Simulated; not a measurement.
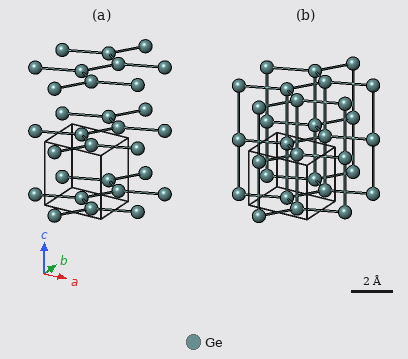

The structure of solid Ge (a generated structure, set up in P6/mmm) before (left) and after (right) a relaxation, at one scale.

Style: ball-and-stick. Shown: the cell of the calculation, repeated 1 × 2 × 2 with one cell outlined, slightly off an axis.

Case: C → Ge on all its sites, cell and atoms relaxed.

Method: DFT PBE+D3(BJ), scalar-relativistic, plane waves, PAW.

Input file:
```yaml
crystal:
  lattice:
    - [4.2157523707, 0.0, 0.0]
    - [-2.1078761854, 3.6509486491, 0.0]
    - [0.0, 0.0, 3.2335629428]
  atoms:
    - { symbol: Ge, position: [0.3333333333, 0.6666666667, 0.0] }
    - { symbol: Ge, position: [0.6666666667, 0.3333333333, 0.0] }
basis:
  ecutwfc: 420
kpoints:
  mp_grid: { grid: [12, 12, 14] }
hamiltonian:
  xc: pbe
  dispersion: d3bj
scf:
  occupations: { method: gaussian, width: 0.1 }
output:
  forces: true
  stress: true
  eigenvalues: true
relax:
  adjacent_minimum: "off"
  f_tol: 0.01
  max_steps: 60
  cell: { stress_tol: 0.1 }
```

Run as
```bash
dft run input.yaml --threads 1 --pin off --max-ram 2560MiB --backend cpu --events-out ev --progress --plain --runs-dir out
```

Question: What changed between the two?

Answer: After 5 accepted moves (7 points after the start) the energy has fallen by 0.254 eV per cell of the calculation. All forces vanish by symmetry, so only the cell relaxes. Pressure: 0.65 GPa at the start and 0.00 GPa at the end. The line search rejected the trial step at point 4 of the run, counted from 0. The SCF was repeated once at an unchanged geometry on a basis and grid sized afresh for the cell, which shifted the energy by 0.5 meV per cell of the calculation at most. No atom moves by more than 0.005 Å relative to the cell. The volume changes by −8.3 %, with a = b 4.216 → 4.366 Å (+3.6 %), c 3.234 → 2.763 Å (−14.5 %). Among the contacts that change: Ge1–Ge1 3.234 → 2.763 Å, Ge1–Ge2 2.434 → 2.521 Å. The space group stays P6/mmm (No. 191).

The PBE+D3(BJ) cell relaxation behind this (2 atoms in its input) took 58 s (wall time) on one thread of Arm Neoverse V2, with a peak memory of 0.43 GiB. The host was shared, so the time is rough. The program was a development build.
